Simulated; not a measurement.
## GaAu: an electron-density study

Space group Pnma; not relaxed (largest force 0.9 eV/Å); the calculation finds a residual pressure of about 6 GPa at this fixed cell.

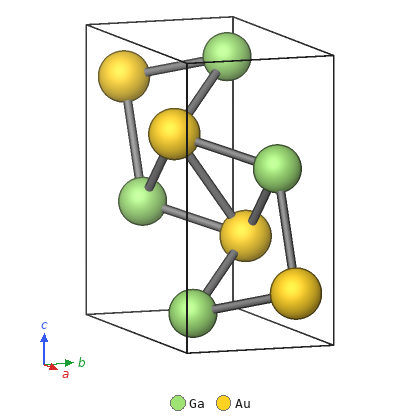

The conventional cell.

Input

```
crystal:
  lattice:
    - [6.267, 0.0, 0.0]
    - [0.0, 3.421, 0.0]
    - [0.0, 0.0, 6.397]
  atoms:
    - { symbol: Ga, position: [0.805, 0.75, 0.59] }
    - { symbol: Ga, position: [0.195, 0.25, 0.41] }
    - { symbol: Ga, position: [0.695, 0.25, 0.09] }
    - { symbol: Ga, position: [0.305, 0.75, 0.91] }
    - { symbol: Au, position: [0.99, 0.75, 0.184] }
    - { symbol: Au, position: [0.01, 0.25, 0.816] }
    - { symbol: Au, position: [0.51, 0.25, 0.684] }
    - { symbol: Au, position: [0.49, 0.75, 0.316] }
basis:
  ecutwfc: 500
  fft_grid_basis: typed
kpoints:
  mp_grid: { grid: [6, 10, 6] }
hamiltonian:
  xc: r2scan
  pseudopotentials: { kind: paw }
scf:
  occupations: { method: gaussian, width: 0.05 }
output:
  forces: true
  stress: true
  eigenvalues: true
  bader: true
  write_density: true
  volumetric_format: npy
  elf: true
```

Run with:

```sh
dft run input.yaml --threads 2 --pin off --max-ram 4096MiB --backend cpu --events-out ev --progress --plain --runs-dir out
```

The picture shows the conventional cell (a = 6.27 Å, b = 3.42 Å, c = 6.40 Å, α = 90.00°, β = 90.00°, γ = 90.00°).

Computed with an electronic-structure code, DFT r2SCAN, scalar-relativistic, plane waves, PAW.

Core electrons are frozen (PAW), so the maps are meaningful between the atoms, not at the nuclei.

### 1. Bonding charge

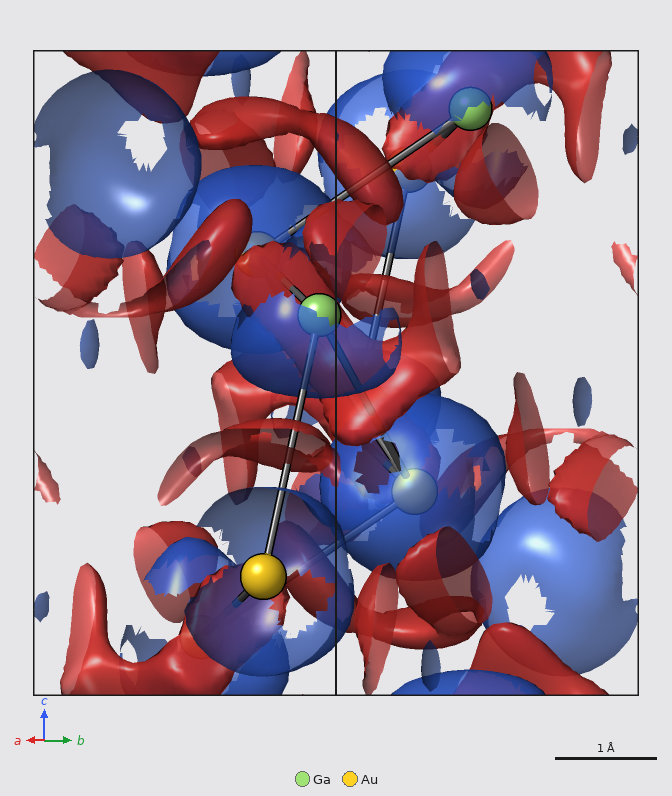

Bonding charge density, ρ(crystal) − Σ ρ(neutral atoms): red surfaces at +0.04 and blue ones at −0.04 e/Å³, in the conventional cell seen along [110] (the regions close to the nuclei are left out). Cores are masked to 0.8 Å (Ga) and 0.9 Å (Au).

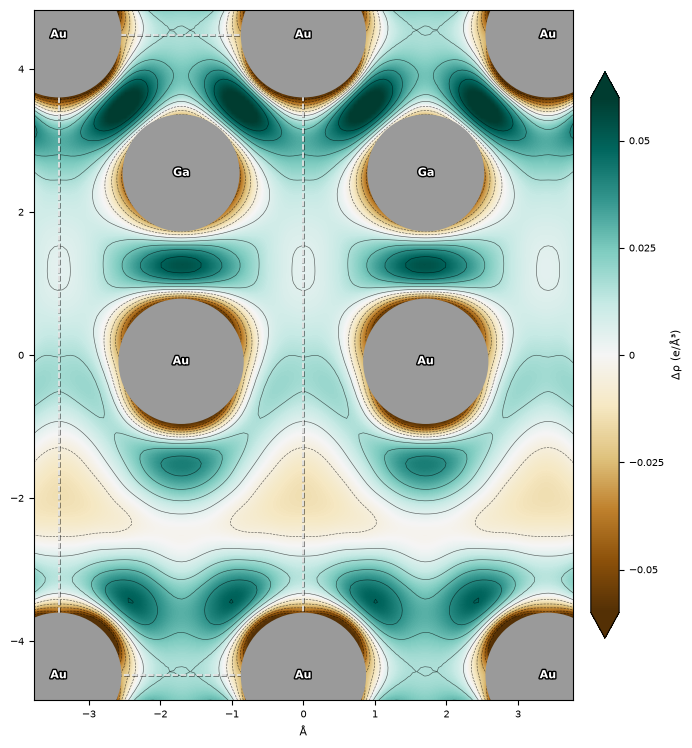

The same field as a map on the (101̄) plane of the conventional cell, with grey discs over the atomic cores.

What does the deformation density say about the bonding?

Au–Ga (2.58 Å): Δρ is +0.07 e/Å³ at the midpoint.
- Au–Au (2.91 Å): Δρ is +0.03 e/Å³ at the midpoint (this contact isn't in the plane drawn).
- Over the whole cell, outside the masked cores, the largest gain, 0.07 e/Å³, lies 1.3 Å from a gold nucleus and 1.3 Å from a gallium one, and the largest loss lies at the edge of the masked core of Au.
- In all about 0.25 e an atom is rearranged against the free atoms.
- Bader charges: Ga +0.68 and Au −0.68 e. Among metals such charges hang on how the charge between the atoms is shared out.

### 2. States by energy

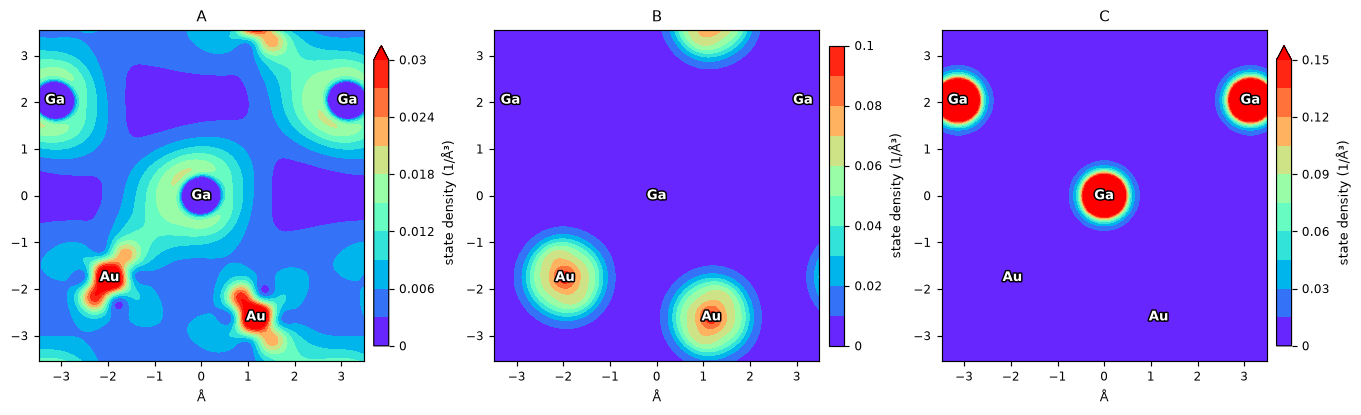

GaAu: densities of the states in three energy windows, on the (010) plane of the conventional cell.

Match the panels to the energy ranges (zero at the Fermi level): −15.86 to −15.63 eV, −11.8 to −7.9 eV and −7.9 to −3.9 eV.

Panel A: −11.8 to −7.9 eV, the lower third of the occupied valence band, mainly Ga 4s (40 %), Au 5d (30 %) and Au 6s (15 %).
Panel B: −7.9 to −3.9 eV, the middle third of the occupied valence band, mainly Au 5d (85 %) and Ga 4p (10 %).
Panel C: −15.86 to −15.63 eV, a separate group of bands (semicore or deep states), mainly Ga 3d (over 95 %).
The characters are Löwdin shares on a minimal set of atomic orbitals.

### 3. Another level of theory

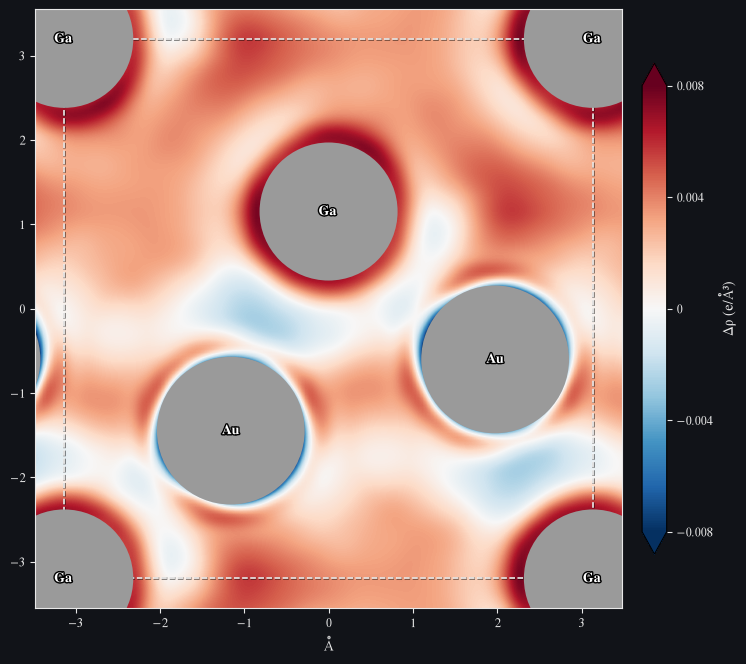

GaAu: difference of two self-consistent densities at the same geometry, ρ(PBEsol) − ρ(r2SCAN), on the (010) plane of the conventional cell. Grey discs cover the cores, where the PAW densities can't be compared. Cores are masked to 0.8 Å (Ga) and 0.9 Å (Au).

Both runs: unnamed code, scalar-relativistic, plane waves and PAW, cutoffs of 420 and 500 eV, same k-points and PAW files (made with PBE).

How does the change of level move the electrons?

Against r2SCAN, and outside the masked cores, the largest gain lies at the edge of the masked core of Ga, and the largest loss lies at the edge of the masked core of Au.
- Bader charges are Ga +0.68 and Au −0.68 e with r2SCAN and Ga +0.65 and Au −0.65 e with PBEsol. Among metals such charges hang on how the charge between the atoms is shared out.
- At this volume the pressure is 6 GPa with r2SCAN and 3 GPa with PBEsol.

### 4. Change of volume

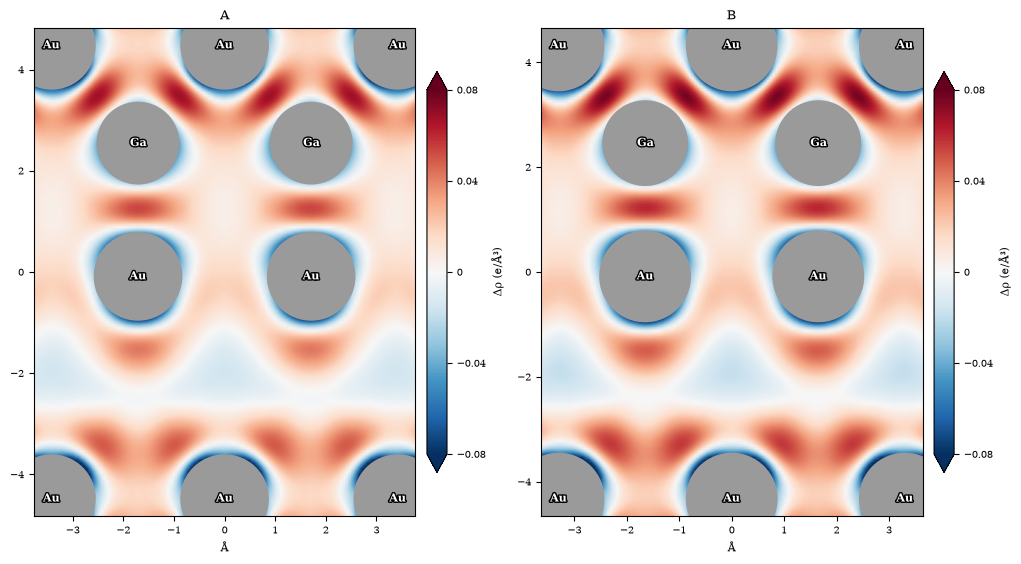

GaAu: deformation density on the (101) plane of the conventional cell at two volumes, with the same fractional coordinates and one colour scale. Grey discs cover the cores. Panel B has 90 % of the volume of panel A.

What changes between the database cell and the scaled one?

From A to B, Au–Ga goes from 2.58 to 2.49 Å, and Δρ at its midpoint from +0.07 to +0.08 e/Å³. The pressure is 6 GPa in A and 25 GPa in B. The rearranged charge is 0.25 e an atom in A and 0.25 e in B. The scaled cell isn't relaxed: forces reach 1.5 eV/Å.

### 5. Moving an atom

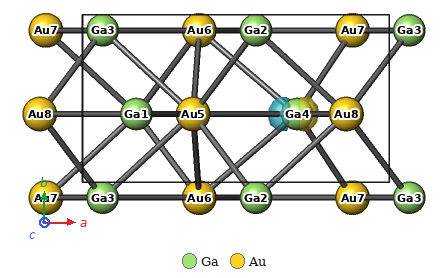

GaAu: one atom of the 8-atom cell (and its periodic copies) was moved a little. Density after less density before, yellow at +5 and cyan at −5 e/Å³, seen along the c axis; cell a = 6.27 Å, b = 3.42 Å, c = 6.40 Å, α = 90.00°, β = 90.00°, γ = 90.00°. The lobes lie largely inside the PAW sphere, where the density is a smoothed one.

Not relaxed before the move (largest force 0.9 eV/Å).

Find the displaced atom and its direction.

Ga4 moved towards the yellow lobe, to the right in the picture. In the run the shift was 0.15 Å along [1 0 0] in the axes of the cell drawn.

What restoring force does the calculation give for this move?

The force on it changes by 1.07 eV/Å along the move, against it: a stiffness of about 7.1 eV/Å² for this sublattice shift.

### 6. Putting it together

The two pressures give a mean stiffness −ΔP/Δln V of about 185 GPa over this range, with the atoms held at their fractional positions.

Run times: 3.6 min (base cell), 2.3 min (state densities), 110 s (PBEsol), 3.4 min (scaled cell) and 5.6 min (moved atom), on 2 threads of Arm Neoverse N1, with other jobs on the host.
